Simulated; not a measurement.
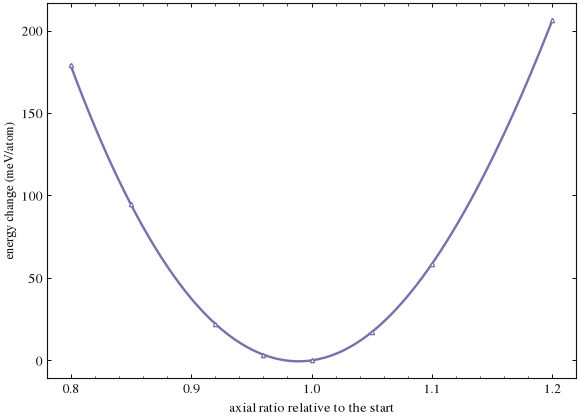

The plot gives the computed energy change against relative axial ratio for TiAl, space group P-6m2 (No. 187).

The given structure:
```yaml
crystal:
  lattice:
    - [2.86726, 0.00000, 0.00000]
    - [-1.43363, 2.48312, 0.00000]
    - [0.00000, 0.00000, 4.67808]
  atoms:
    - { symbol: Ti, position: [0.00000, 0.00000, 0.00000] }
    - { symbol: Al, position: [0.33333, 0.66667, 0.50000] }
```

Method: deformation of a crystal at fixed volume, lengths along the axis scaled against those across it, fractional coordinates fixed, by plane-wave density functional theory with PAW datasets, free energies less that of the undisturbed cell, pressure positive in compression; scalar-relativistic. Level: PBEsol, no spin polarisation.

wave cutoff 420 eV; k mesh 24×24×12; occupations Gaussian; smearing width 0.15 eV; k shift (0, 0, 0) (mesh steps); start as given; path axial; axis direction (0, 0, 1) (Cartesian unit vector).

From this curve and the settings, what does the calculation give for the pressure at the same points?

The pressure goes from 1.917 GPa at relative axial ratio 0.80 to −0.886 GPa at 1.20, not monotonically, with a low of −3.110 GPa at 1.05, and changes sign near 0.86.

```
axial ratio relative to the start  pressure (GPa)
                             0.80           1.917
                             0.85           0.359
                             0.92          -1.472
                             0.96          -2.264
                             1.00          -2.826
                             1.05          -3.110
                             1.10          -2.841
                             1.20          -0.886
```

Note: reference crystal is not relaxed; the atomic fractions, and in a volume scan the shape, are frozen while scaling, which makes layered, chain and framework solids too stiff.

Timing: 8 of the runs behind this (PBEsol single point; inputs of 2 atoms) needed 28 to 41 s of wall time each (median 29 s), on one thread of Intel Xeon at 2.5 GHz (Skylake/Cascade Lake). Launch command: `dft run input.yaml --threads 1 --pin off --max-ram 2560MiB --backend cpu --events-out ev --progress --plain --runs-dir out`. The hosts were shared with other jobs. The program was a development build.
